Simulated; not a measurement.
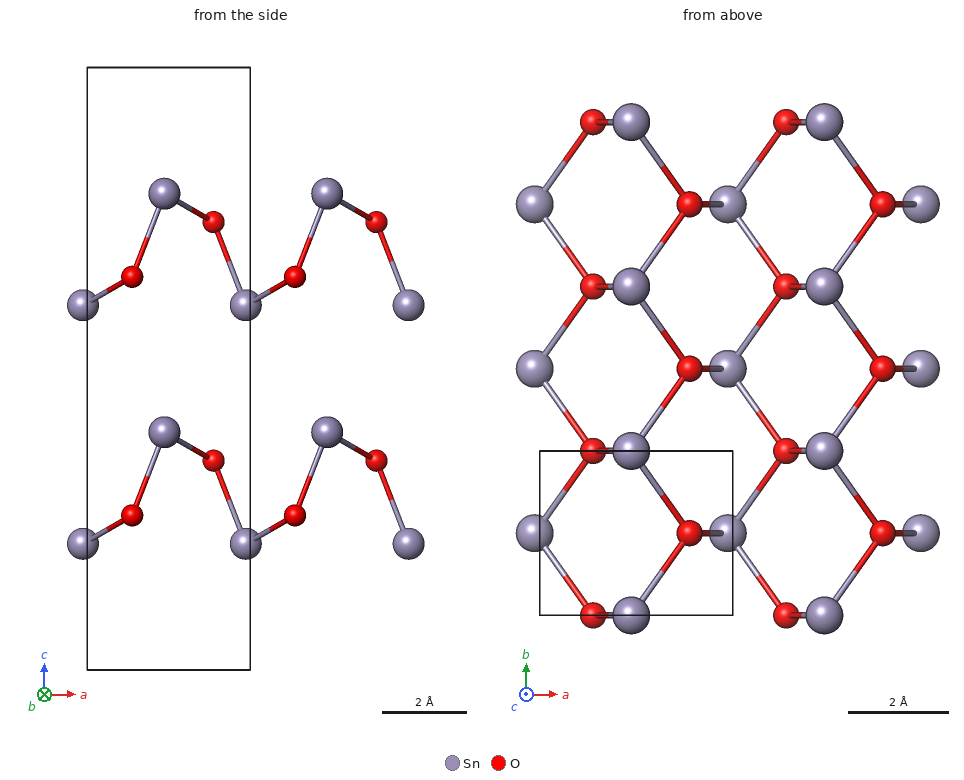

A ball-and-stick picture of a periodic slab, seen from the side and from above. The surface normal points up in side views; the box is the simulation cell. 2×3 cells are drawn in the plane, with atoms at the edges repeated.

The cell holds 4 Sn, 4 O.

Q: With which atoms do the two faces end?

A: The top face ends in Sn, the bottom face in Sn. The two faces are alike.

Q: What is the slab's thickness, atom centre to atom centre?

A: About 8 Å from the lowest to the highest atom, with about 6 Å of vacuum to the next image.

Q: Write the layer sequence, upper face first.

A: Eight planes: Sn / O / O / Sn / Sn / O / O / Sn.

Provenance: a structure listed in the Materials Project. The crystal was then opened or pressed together across a cut. The program was used for an electronic-structure calculation on it.

Time and hardware: the PBEsol single point behind this (8 atoms in its input) took 42 s of wall time on 2 threads of Intel Xeon at 2.5 GHz (Skylake/Cascade Lake), with a peak memory of 0.59 GiB. The host was shared, so the time is rough. The program was a development build.
